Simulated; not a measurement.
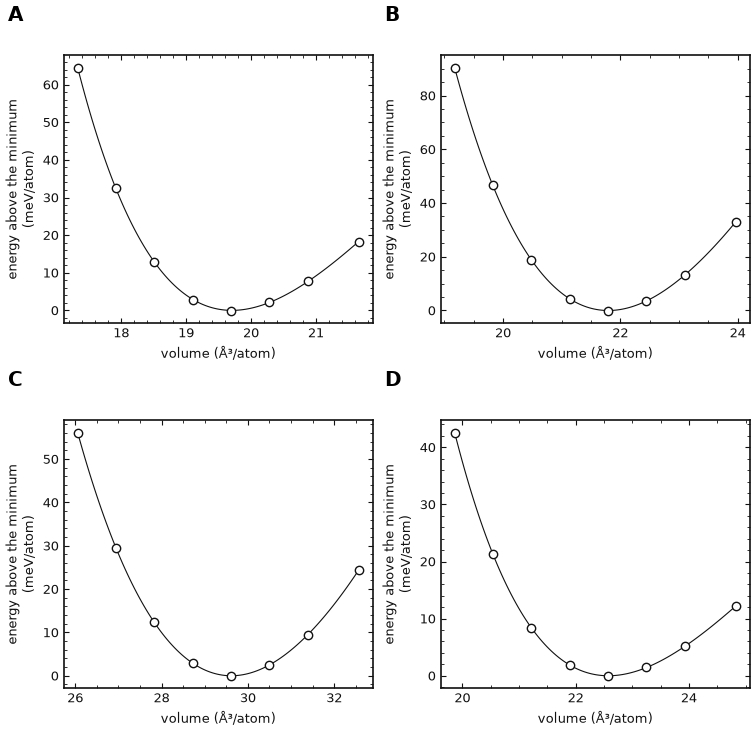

Each panel shows the energy above the minimum against volume for one of these solids: MoSe₂, R3m (No. 160); NiTe₂, P-3m1 (No. 164); SnS₂, P-3m1 (No. 164); Tl, P6_3/mmc (No. 194).

Calculation: third-order Birch-Murnaghan fit to density functional energies at scaled volumes of the given relaxed cell, shape and atoms relaxed at each volume (as far as symmetry leaves them free); energies count from the fitted minimum; plane waves with PAW datasets, Γ-centred k mesh. Level: PBE with D3(BJ), no spin polarisation.

### Which panel belongs to which solid?

A is MoSe₂ (energy above the minimum from −0.1 meV/atom to 64.4 meV/atom, V0 19.71 Å³/atom, B0 44.7 GPa); B is NiTe₂ (energy above the minimum from −0.1 meV/atom to 90.3 meV/atom, V0 21.8 Å³/atom, B0 64.2 GPa); C is Tl (energy above the minimum from 0.0 meV/atom to 56.1 meV/atom, V0 29.62 Å³/atom, B0 32.3 GPa); D is SnS₂ (energy above the minimum from 0.0 meV/atom to 42.5 meV/atom, V0 22.58 Å³/atom, B0 25.9 GPa).

For MoSe₂, limits of the calculation: a crossing between the sampled k points may be missed; coarse k mesh; odd k mesh can miss points on the zone edge; pressure derivative unusual.

For NiTe₂, limits of the calculation: no spin polarisation, a magnetic state may lie lower.

For SnS₂, limits of the calculation: odd k mesh can miss points on the zone edge; pressure derivative unusual.

For Tl, limits of the calculation: lies under the reference phase in this functional.

Wall times with 2 to 3 atoms in the input, where recorded: PBE+D3(BJ) cell relaxation (4 runs), 20 s to 1.8 min each; PBE+D3(BJ) fixed-volume relaxation (28 runs), 11 to 81 s each. They ran on one thread of Arm Neoverse V1 or Arm Neoverse V2. The times give a sense of scale, and aren't a controlled comparison. The hosts were shared, and the program was a development build.
